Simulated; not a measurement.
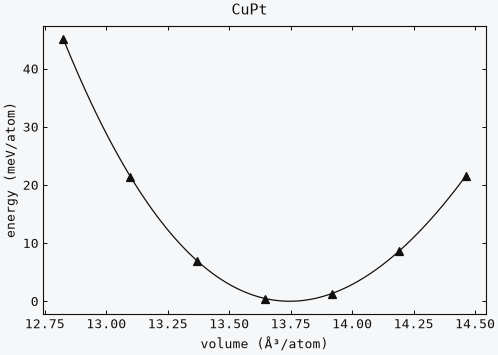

The plot gives the computed energy against volume for CuPt, space group R-3m (No. 166).

Cell as given: a = 4.527 Å, b = 4.527 Å, c = 4.527 Å, α = 35.03°, β = 35.03°, γ = 35.03°; 2 atoms.

Computed with an electronic-structure code: plane-wave DFT, no spin polarisation; energies at scaled volumes of the given cell, shape and fractions fixed, counted from the fit's minimum, third-order Birch-Murnaghan fit. Level: PBE0.

- k mesh: 8×8×8
- occupations: Fermi–Dirac
- smearing width: 0.05 eV
- potentials: built-in PAW
- wave cutoff: 420 eV
- density cutoff: 1680 eV

Q: Give the fitted equation-of-state parameters.

A: A third-order Birch–Murnaghan fit gives V0 = 13.75 Å³/atom, B0 = 205 GPa and B′ = 4.9.

Note: coarse k mesh; spin-orbit coupling left out, heavy elements; the atomic fractions, and in a volume scan the shape, are frozen while scaling, which makes layered, chain and framework solids too stiff.

Run time: the PBE0 equation of state behind this (2 atoms in its input) took 6.8 min of wall time on 2 threads of AMD EPYC 7R13 (Zen 3). The host was shared, so the time is rough. The program was a development build.
